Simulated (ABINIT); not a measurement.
## Se: dielectric calculation (part 3 of 3)

Continued. System: Se (P3₁21, 3 atoms in the cell). Method: Kohn-Sham DFT of a periodic cell, PBE, PseudoDojo NC SR PBE v0.4.1 standard, no spin polarisation (ABINIT 10.8.3); cutoff 1088.46 eV, 4×4×4 k-mesh, fixed occupations. The structure derives from an entry of the Crystallography Open Database.

Geometry of the input (Å; fractional positions):
```
4.3662  0.0000  0.0000
-2.1831  3.7812  0.0000
0.0000  0.0000  4.9536
Se 0.7746  0.7746  0.0000
Se -0.0000  0.2254  0.6667
Se 0.2254  0.0000  0.3333
```

File anaddb.abo
```
.Version 10.8.3 of ANADDB
================================================================================

 -outvars_anaddb: echo values of input variables ----------------------

 Flags :
     dieflag         2
 Miscellaneous information :
         asr         1

================================================================================

 read the DDB information and perform some checks

  ==== Info on the Cryst% object ====
 Real(R)+Recip(G) space primitive vectors, cartesian coordinates (Bohr,Bohr^-1):
 R(1)=  8.2509222  0.0000000  0.0000000  G(1)=  0.1211986  0.0699740  0.0000000
 R(2)= -4.1254611  7.1455082  0.0000000  G(2)=  0.0000000  0.1399481  0.0000000
 R(3)=  0.0000000  0.0000000  9.3609473  G(3)=  0.0000000  0.0000000  0.1068268
 Unit cell volume ucvol=  5.5189368E+02 bohr^3
 Angles (23,13,12)=  9.00000000E+01  9.00000000E+01  1.20000000E+02 degrees
 Time-reversal symmetry is present
 Reduced atomic positions [iatom, xred, symbol]:
    1)    0.7746000  0.7746000  0.0000000  Se
    2)    0.0000000  0.2254000  0.6666667  Se
    3)    0.2254000  0.0000000  0.3333333  Se

 DDB file with 3 blocks has been read.

================================================================================

 Dielectric Tensor and Effective Charges

 anaddb : Zero the imaginary part of the Dynamical Matrix at Gamma,
   and impose the ASR on the effective charges

 The violation of the charge neutrality conditions
 by the effective charges is as follows :
    atom        electric field
 displacement     direction
       1               1        0.017757        0.000000
       1               2        0.000000        0.000000
       1               3        0.000000        0.000000
       2               1        0.000000        0.000000
       2               2        0.017757        0.000000
       2               3       -0.000000        0.000000
       3               1        0.000000        0.000000
       3               2       -0.000000        0.000000
       3               3        0.033073        0.000000

 Effective charge tensors after
 imposition of the charge neutrality (if requested by user),
 and eventual restriction to some part :
   atom    displacement
         1         1   -4.358979E-01    7.549974E-01    7.074166E-01
         1         2    7.549974E-01    4.358979E-01   -4.084272E-01
         1         3    3.646178E-01   -2.105122E-01   -3.285488E-10
         2         1   -4.358979E-01   -7.549974E-01   -7.074166E-01
         2         2   -7.549974E-01    4.358979E-01   -4.084272E-01
         2         3   -3.646178E-01   -2.105122E-01   -3.285488E-10
         3         1    8.717959E-01    0.000000E+00    0.000000E+00
         3         2   -7.267343E-16   -8.717959E-01    8.168543E-01
         3         3    0.000000E+00    4.210244E-01   -3.285488E-10
 Now, the imaginary part of the dynamical matrix is zeroed

================================================================================

 anaddb : the run completed successfully.
```

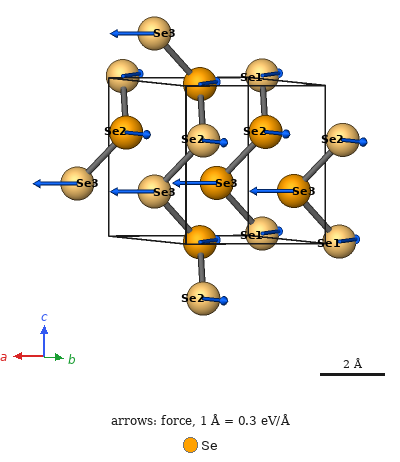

Forces on the atoms as blue arrows (ball-and-stick view of the cell of the calculation, seen at an oblique angle; neighbours outside the cell are drawn fainter; atoms are numbered from 1 in the order of the input). The largest act on all 3 Se atoms (0.42 eV/Å). The geometry is not a stationary point of this energy.

Cost: a run of the ABINIT calculation behind this (3 atoms in its input) took 4.5 min of wall time on 4 MPI ranks of Arm Neoverse V1. The host was shared with other jobs.
